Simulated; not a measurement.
```yaml
crystal:
  lattice:
    - [2.91636, 0.00000, 0.00000]
    - [0.00000, 2.91636, 0.00000]
    - [0.00000, 0.00000, 2.91636]
  atoms:
    - { symbol: Ti, position: [0.50000, 0.50000, 0.50000] }
    - { symbol: Fe, position: [0.00000, 0.00000, 0.00000] }
```

Space group Pm-3m; computed without spin polarisation.

Theory: DFT PBEsol, scalar-relativistic, plane waves, PAW.

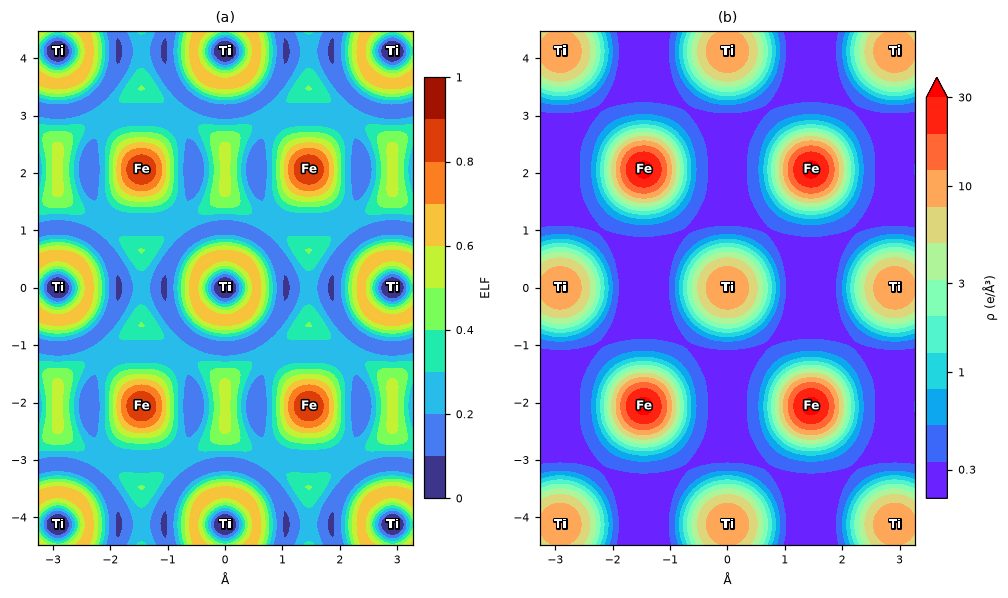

TiFe. (a) ELF; (b) valence electron density on the (11̄0) plane of the conventional cell.

In a PAW calculation such maps are meaningful between the atoms, not at the nuclei.

### Interpret the plot.

Atoms in the plane: Ti and Fe. Ti–Fe (2.53 Å): ρ is about 0.33 e/Å³ halfway; the ELF is about 0.25 at the midpoint (no shared electron pair shows on this line). Between the atoms the lowest density in this plane is 0.21 e/Å³. The features right at Ti and Fe lie inside the PAW spheres, where the map follows smoothed inner orbitals and isn't to be read closely.

The PBEsol cell relaxation behind this (2 atoms in its input) needed 10 s on one thread of Intel Xeon Platinum 8375C (Ice Lake), with a peak memory of 0.44 GiB. The host was shared with other jobs. The program was a development build.
